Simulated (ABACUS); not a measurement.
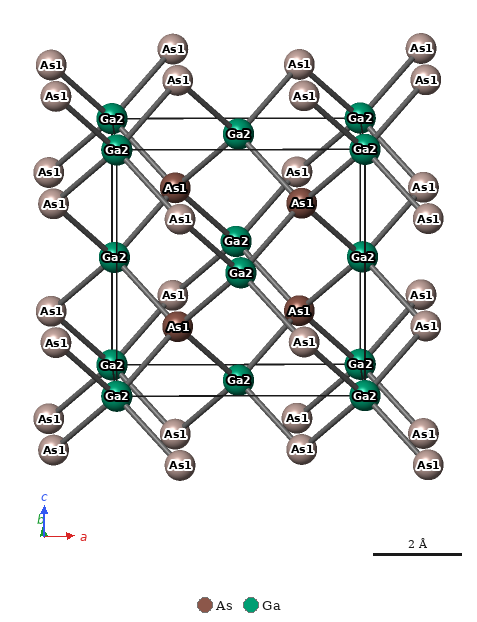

The structure as given in the input (ball-and-stick view of the cell 4 times as large as that of the calculation, set on its symmetry axes, seen at an oblique angle; neighbours outside the cell are drawn fainter; atoms are numbered from 1 in the order of the input). Near neighbours in the crystal (not all of them lie inside the picture): As has 4 Ga at 2.45 Å; Ga has 4 As at 2.45 Å.

## GaAs: geometry relaxation (part 1 of 2)

- system: GaAs (2 atoms in the cell)
- method: Kohn-Sham DFT of a periodic cell, B86bPBE, SPMS ONCV 1.0 PBE, no spin polarisation (ABACUS 3.10.1)

The structure derives from an entry of the Crystallography Open Database.

## Input file
```
INPUT_PARAMETERS
suffix              GaAs
calculation         cell-relax
basis_type          pw
pseudo_dir          ./
symmetry            1
dft_functional      GGA_X_B86_MGC+GGA_C_PBE
ecutwfc             84
pseudo_rcut         10
nspin               1
nbands              18
ks_solver           dav
smearing_method     fd
smearing_sigma      0.00367493
scf_thr             1e-08
scf_nmax            100
mixing_type         broyden
mixing_beta         0.7
cal_force           1
cal_stress          1
relax_nmax          60
force_thr_ev        0.01
relax_method        cg
out_stru            1
stress_thr          1
kpar                4
```

## File STRU
```
ATOMIC_SPECIES
As 74.9216 33_As_15_1.8_2.1_pbe_n_v1.0.upf
Ga 69.7230 31_Ga_13_1.9_2.4_pbe_n_v1.0.upf

LATTICE_CONSTANT
1.8897261246

LATTICE_VECTORS
0.0000000000 2.8268500000 2.8268500000
2.8268500000 0.0000000000 2.8268500000
2.8268500000 2.8268500000 0.0000000000

ATOMIC_POSITIONS
Direct

As
0.0
1
0.7500000000 0.7500000000 0.7500000000 1 1 1

Ga
0.0
1
0.0000000000 0.0000000000 0.0000000000 1 1 1
```

## File KPT
```
K_POINTS
0
Gamma
6 6 6 0 0 0
```

Machine: 4 threads of Intel Xeon @ 2.50GHz (Skylake/Cascade Lake), 16 GiB of memory available, shared host.

Command:
```bash
OMP_NUM_THREADS=1 mpirun -np 4 abacus > log
```

## Log
```
ABACUS v3.10.1

               Atomic-orbital Based Ab-initio Computation at UStc

 ------------------------------------------------------------------------------------

 READING GENERAL INFORMATION
                           global_out_dir = OUT.GaAs/
                           global_in_card = INPUT
                               pseudo_dir = ./
                              orbital_dir =
                                    DSIZE = 4
                                    GSIZE = 1

 READING UNITCELL INFORMATION
                                    ntype = 2
                  lattice constant (Bohr) = 1.88973
              lattice constant (Angstrom) = 1

 READING ATOM TYPE 1
                               atom label = As
                      L=0, number of zeta = 1
                      L=1, number of zeta = 1
                      L=2, number of zeta = 1
             number of atom for this type = 1

 READING ATOM TYPE 2
                               atom label = Ga
                      L=0, number of zeta = 1
                      L=1, number of zeta = 1
                      L=2, number of zeta = 1
             number of atom for this type = 1

                        TOTAL ATOM NUMBER = 2
DIRECT COORDINATES
    atom                   x                   y                   z     mag                  vx                  vy                  vz
taud_As1            0.7500000000        0.7500000000        0.7500000000  0.0000        0.0000000000        0.0000000000        0.0000000000
taud_Ga1            0.0000000000        0.0000000000        0.0000000000  0.0000        0.0000000000        0.0000000000        0.0000000000

                          Volume (Bohr^3) = 304.884
                             Volume (A^3) = 45.1791

 Lattice vectors: (Cartesian coordinate: in unit of a_0)
                   +0            +2.82685            +2.82685
             +2.82685                  +0            +2.82685
             +2.82685            +2.82685                  +0
 Reciprocal vectors: (Cartesian coordinate: in unit of 2 pi/a_0)
            -0.176875           +0.176875           +0.176875
            +0.176875           -0.176875           +0.176875
            +0.176875           +0.176875           -0.176875
 The esolver type has been set to : ksdft_pw

                PAO radial cut off (Bohr) = 10

 Read in pseudopotential file is 33_As_15_1.8_2.1_pbe_n_v1.0.upf
                     pseudopotential type = NC
          exchange-correlation functional = PBE
                 nonlocal core correction = 1
                        valence electrons = 15
                                     lmax = 2
                           number of zeta = 3
                     number of projectors = 6
                           L of projector = 0
                           L of projector = 0
                           L of projector = 1
                           L of projector = 1
                           L of projector = 2
                           L of projector = 2
 XC functional updated to : GGA_X_B86_MGC+GGA_C_PBE
          exchange-correlation functional = GGA_X_B86_MGC+GGA_C_PBE
                PAO radial cut off (Bohr) = 10

 Read in pseudopotential file is 31_Ga_13_1.9_2.4_pbe_n_v1.0.upf
                     pseudopotential type = NC
          exchange-correlation functional = PBE
                 nonlocal core correction = 1
                        valence electrons = 13
                                     lmax = 2
                           number of zeta = 3
                     number of projectors = 6
                           L of projector = 0
                           L of projector = 0
                           L of projector = 1
                           L of projector = 1
                           L of projector = 2
                           L of projector = 2
 XC functional updated to : GGA_X_B86_MGC+GGA_C_PBE
          exchange-correlation functional = GGA_X_B86_MGC+GGA_C_PBE
     initial pseudo atomic orbital number = 18

 SETUP THE ELECTRONS NUMBER
            electron number of element As = 15
      total electron number of element As = 15
            electron number of element Ga = 13
      total electron number of element Ga = 13
            AUTOSET number of electrons:  = 28
                           occupied bands = 14
                                   NBANDS = 18
                                   NLOCAL = 18

%%%%%%%%%%%%%%%%%%%%%%%%%%%%%%%%%%%%%%%%%%%%%%%%%%%%%%%%%%%%%%%%%%%%%%%%%%%%%%%%%%%%%%%%%%%%%%%%%%%%%%%%%%
 Warning: the number of valence electrons in pseudopotential > 5 for As: [Ar] 3d10 4s2 4p3
 Warning: the number of valence electrons in pseudopotential > 3 for Ga: [Ar] 3d10 4s2 4p1
 Pseudopotentials with additional electrons can yield (more) accurate outcomes, but may be less efficient.
 If you're confident that your chosen pseudopotential is appropriate, you can safely ignore this warning.
%%%%%%%%%%%%%%%%%%%%%%%%%%%%%%%%%%%%%%%%%%%%%%%%%%%%%%%%%%%%%%%%%%%%%%%%%%%%%%%%%%%%%%%%%%%%%%%%%%%%%%%%%%

 SETUP THE PLANE WAVE BASIS
 energy cutoff for charge/potential (unit:Ry) = 336
            fft grid for charge/potential = [ 45, 45, 45 ]
                        fft grid division = [ 1, 1, 1 ]
        big fft grid for charge/potential = [ 45, 45, 45 ]
                                     nbxx = 91125
                                     nrxx = 91125

 SETUP PLANE WAVES FOR CHARGE/POTENTIAL
                    number of plane waves = 31775
                         number of sticks = 1333

 PARALLEL PW FOR CHARGE/POTENTIAL
     PROC   COLUMNS(POT)             PW
        1           1333          31775
 --------------- sum -------------------
        1           1333          31775
                            number of |g| = 326
                                  max |g| = 30.3776
                                  min |g| = 0

----------- Double Check Mixing Parameters Begin ------------
mixing_type: broyden
mixing_beta: 0.7
mixing_gg0: 1
mixing_gg0_min: 0.1
mixing_ndim: 8
----------- Double Check Mixing Parameters End ------------

 LATTICE VECTORS: (CARTESIAN COORDINATE: IN UNIT OF A0)
                   +0            +2.82685            +2.82685
             +2.82685                  +0            +2.82685
             +2.82685            +2.82685                  +0
                       right hand lattice = 1
                                   NORM_A = 3.99777
                                   NORM_B = 3.99777
                                   NORM_C = 3.99777
                           ALPHA (DEGREE) = 60
                           BETA  (DEGREE) = 60
                           GAMMA (DEGREE) = 60

 The lattice vectors have been changed (STRU_SIMPLE.cif)

(for optimal symmetric configuration:)
                             BRAVAIS TYPE = 3
                     BRAVAIS LATTICE NAME = 03. Cubic F (face-centered)
                                    ibrav = 3
                                    IBRAV = 3
                                  BRAVAIS = FACE CENTERED CUBIC
                       LATTICE CONSTANT A = 5.6537
Original cell was already a primitive cell.
                        ROTATION MATRICES = 48
              PURE POINT GROUP OPERATIONS = 24
                   SPACE GROUP OPERATIONS = 24
                                       C2 = 3
                                       C3 = 8
                                       C4 = 0
                                       C6 = 0
                                       S1 = 6
                                       S3 = 0
                                       S4 = 6
                                       S6 = 0
                              POINT GROUP = T_d
                                       C2 = 3
                                       C3 = 8
                                       C4 = 0
                                       C6 = 0
                                       S1 = 6
                                       S3 = 0
                                       S4 = 6
                                       S6 = 0
               POINT GROUP IN SPACE GROUP = T_d

 SETUP K-POINTS
                                    nspin = 1
                   Input type of k points = Monkhorst-Pack(Gamma)
                                   nkstot = 216
                       right hand lattice = 1
(for reciprocal lattice: )
                             BRAVAIS TYPE = 2
                     BRAVAIS LATTICE NAME = 02. Cubic I (body-centered)
                                    ibrav = 2
                       right hand lattice = 1
(for k-lattice: )
                             BRAVAIS TYPE = 2
                     BRAVAIS LATTICE NAME = 02. Cubic I (body-centered)
                                    ibrav = 2
                       right hand lattice = 1
                        ROTATION MATRICES = 48
                               nkstot_ibz = 16
K-POINTS REDUCTION ACCORDING TO SYMMETRY
     IBZ    DIRECT_X    DIRECT_Y    DIRECT_Z  WEIGHT  ibz2bz
       1  0.00000000  0.00000000  0.00000000  0.0046       0
       2  0.16666667  0.16666667  0.16666667  0.0370       1
       3  0.33333333  0.33333333  0.33333333  0.0370       2
       4  0.50000000  0.50000000  0.50000000  0.0185       3
       5  0.16666667  0.16666667  0.00000000  0.0278       7
       6  0.33333333  0.33333333  0.16666667  0.1111       8
       7  0.50000000  0.50000000  0.33333333  0.1111       9
       8  0.50000000  0.33333333  0.33333333  0.1111      10
       9  0.33333333  0.16666667  0.16666667  0.0556      11
      10  0.33333333  0.33333333  0.00000000  0.0278      14
      11  0.50000000  0.50000000  0.16666667  0.1111      15
      12 -0.33333333  0.33333333  0.33333333  0.0556      16
      13  0.50000000  0.50000000  0.00000000  0.0139      21
      14  0.50000000  0.33333333  0.16666667  0.1111      51
      15  0.50000000  0.33333333 -0.33333333  0.1111      52
      16  0.50000000  0.33333333 -0.16666667  0.0556      58

                               nkstot now = 16
[... K-POINTS DIRECT COORDINATES: 16 rows ...]

           k-point number in this process = 4
       minimum distributed K point number = 4
[... stars of the k points ...]

[... K-POINTS CARTESIAN COORDINATES: 4 rows ...]

[... K-POINTS DIRECT COORDINATES: 4 rows ...]

 SETUP PLANE WAVES FOR WAVE FUNCTIONS
     energy cutoff for wavefunc (unit:Ry) = 84
              fft grid for wave functions = [ 45, 45, 45 ]
                    number of plane waves = 4645
                         number of sticks = 367

 PARALLEL PW FOR WAVE FUNCTIONS
     PROC   COLUMNS(POT)             PW
        1            367           4645
 --------------- sum -------------------
        1            367           4645

 SETUP NONLOCAL PSEUDOPOTENTIALS IN PLANE WAVE BASIS
 As non-local projectors:
 projector 1 L=0
 projector 2 L=0
 projector 3 L=1
 projector 4 L=1
 projector 5 L=2
 projector 6 L=2
 Ga non-local projectors:
 projector 1 L=0
 projector 2 L=0
 projector 3 L=1
 projector 4 L=1
 projector 5 L=2
 projector 6 L=2
      TOTAL NUMBER OF NONLOCAL PROJECTORS = 36

 Init Non-Local PseudoPotential table :
 Init Non-Local-Pseudopotential done.

                                     npwx = 3996

 Make real space PAO into reciprocal space.
       max mesh points in Pseudopotential = 1001
     dq(describe PAO in reciprocal space) = 0.01
                                    max q = 1841

 number of pseudo atomic orbitals for As is 3
WARNING: norm of atomic wavefunction # 3 of atomic type As is 0.99996, renormalized

 number of pseudo atomic orbitals for Ga is 3
WARNING: norm of atomic wavefunction # 2 of atomic type Ga is 0.999997, renormalized
WARNING: norm of atomic wavefunction # 3 of atomic type Ga is 0.998668, renormalized

 -------------------------------------------
 STEP OF RELAXATION : 1
 -------------------------------------------
                                 init_chg = atomic

 PW ALGORITHM --------------- ION=   1  ELEC=   1--------------------------------
 Notice: Threshold on eigenvalues was too large.
 hsover_error=0.28 > DRHO=0.0508362
 Origin diag ethr = 0.01
 New diag ethr = 0.000181558

 Density error is 0.0506989152174
                          Error Threshold = 0.000181557865871
----------------------------------------------------------
     Energy           Rydberg                 eV
----------------------------------------------------------
 E_KohnSham     -345.8671945629      -4705.7645973307
 E_Harris       -345.2333479338      -4697.1406715168
 E_Fermi        0.6738352821         9.1679993502
----------------------------------------------------------

 PW ALGORITHM --------------- ION=   1  ELEC=   2--------------------------------

 Density error is 0.0046339502297
                          Error Threshold = 0.000181067554348
----------------------------------------------------------
     Energy           Rydberg                 eV
----------------------------------------------------------
 E_KohnSham     -345.8747504243      -4705.8674000983
 E_Harris       -345.7148991874      -4703.6925124449
 E_Fermi        0.6961136770         9.4711124633
----------------------------------------------------------

 PW ALGORITHM --------------- ION=   1  ELEC=   3--------------------------------

 Density error is 0.000500559090976
                          Error Threshold = 1.65498222489e-05
----------------------------------------------------------
     Energy           Rydberg                 eV
----------------------------------------------------------
 E_KohnSham     -345.8755118639      -4705.8777600156
 E_Harris       -345.7549801222      -4704.2378415392
 E_Fermi        0.6979561983         9.4961812516
----------------------------------------------------------

 PW ALGORITHM --------------- ION=   1  ELEC=   4--------------------------------

 Density error is 8.84345958455e-06
                          Error Threshold = 1.7877110392e-06
----------------------------------------------------------
     Energy           Rydberg                 eV
----------------------------------------------------------
 E_KohnSham     -345.8755797895      -4705.8786841904
 E_Harris       -345.8693535983      -4705.7939725142
 E_Fermi        0.7014102578         9.5431761422
----------------------------------------------------------

 PW ALGORITHM --------------- ION=   1  ELEC=   5--------------------------------

 Density error is 1.25780303903e-06
                          Error Threshold = 3.15837842305e-08
----------------------------------------------------------
     Energy           Rydberg                 eV
```
